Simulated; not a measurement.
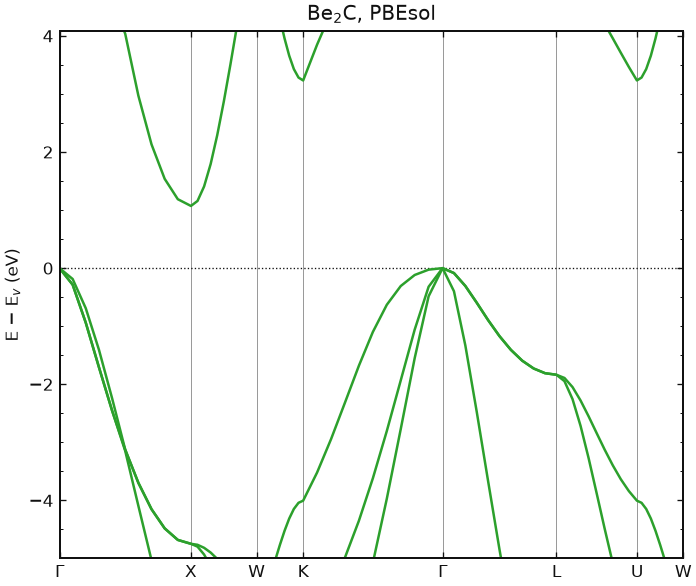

Band structure. Energies are counted from the top of the valence band. The path runs straight from each named point to the next.

**Which Bravais lattice do the labels of the path belong to?**

A face-centred cubic lattice: the path Γ–X–W–K–Γ–L–U–W runs through the special points of its Brillouin zone.

Calculation on antifluorite-type Be₂C, space group Fm-3m (No. 225), 3 atoms in the primitive cell; cubic a = 4.330 Å.

Method: PBEsol, PAW data sets made for the crystal, no spin polarisation, no spin-orbit coupling, 11×11×11 k mesh.

**Metal, semiconductor or insulator, and what is the gap?**

A semiconductor. The gap along this path is 1.07 eV and indirect, from the valence-band top at Γ to the conduction-band bottom at X; the smallest direct gap is 4.09 eV, at Γ.

**How many bands meet at the valence-band top?**

Three bands meet at the valence-band top at Γ: it is triply degenerate (spin aside).

LDA, GGA and most meta-GGA functionals understate gaps.

Run time: the PBEsol band structure behind this (3 atoms in its input) took 2.6 s of wall time on 2 threads of Arm Neoverse V2, with a peak memory of 0.33 GiB. The host was shared, so the time is rough. The program was a development build.
